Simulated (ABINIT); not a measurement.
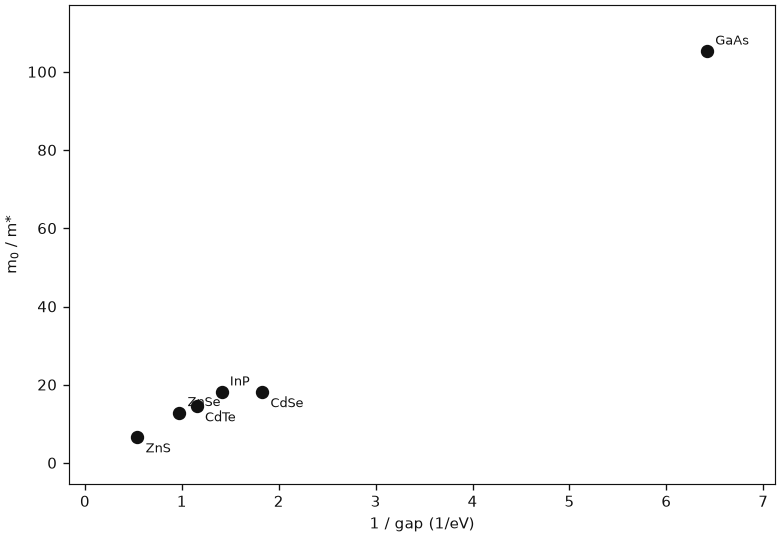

Inverse electron mass at the conduction-band bottom at Γ (harmonic mean of the principal masses, from density-functional perturbation theory in ABINIT) against the inverse direct gap on the same cell, functional and potentials, for zincblende compounds. No spin polarisation, no spin-orbit coupling; potentials: PseudoDojo NC SR LDA v0.4.1 standard, PseudoDojo NC SR PBE v0.4 stringent, PseudoDojo NC SR PBE v0.4.1 standard and PseudoDojo NC SR PBE v0.5 stringent.

Question: How does the electron mass follow the gap?

Answer: The two-band k·p rule m0/m* = 1 + Ep/Eg turns each pair into an energy Ep: GaAs 16.2, CdSe 9.3, InP 12.1, CdTe 11.7, ZnSe 12.2 and ZnS 10.3 eV, with a median of 11.9 eV. Ep varies from compound to compound, so the gap fixes the mass only roughly.

| compound | functional | a (Å) | gap at Γ (eV) | m*/m0 |
| --- | --- | --- | --- | --- |
| GaAs | PBE | 5.747 | 0.156 | 0.0095 |
| CdSe | PBE | 6.141 | 0.547 | 0.055 |
| InP | PBE | 5.861 | 0.710 | 0.055 |
| CdTe | PBE | 6.410 | 0.867 | 0.069 |
| ZnSe | LDA | 5.668 | 1.028 | 0.078 |
| ZnS | LDA | 5.404 | 1.851 | 0.153 |

This Ep is only what the two-band rule gives at this level of theory; tabulated Kane energies are larger. An understated gap makes such a mass too light. Spin-orbit coupling is left out, which matters for Te, In, Se and As. The usual form of CdSe is wurtzite, though both occur.

Cost: 12 timed runs behind this (inputs of 2 atoms) needed 15 s to 7.5 min of wall time each (median 71 s), on 1 to 4 threads or MPI ranks of various Arm Neoverse and Intel Xeon processors. For example: LDA single point (2 runs), 15 to 27 s each; PBE single point (4 runs), 22 s to 2.2 min each. Launch command of the longest: `abinit run.abi > log 2>&1`. This isn't a like-for-like benchmark. The hosts were shared with other jobs.
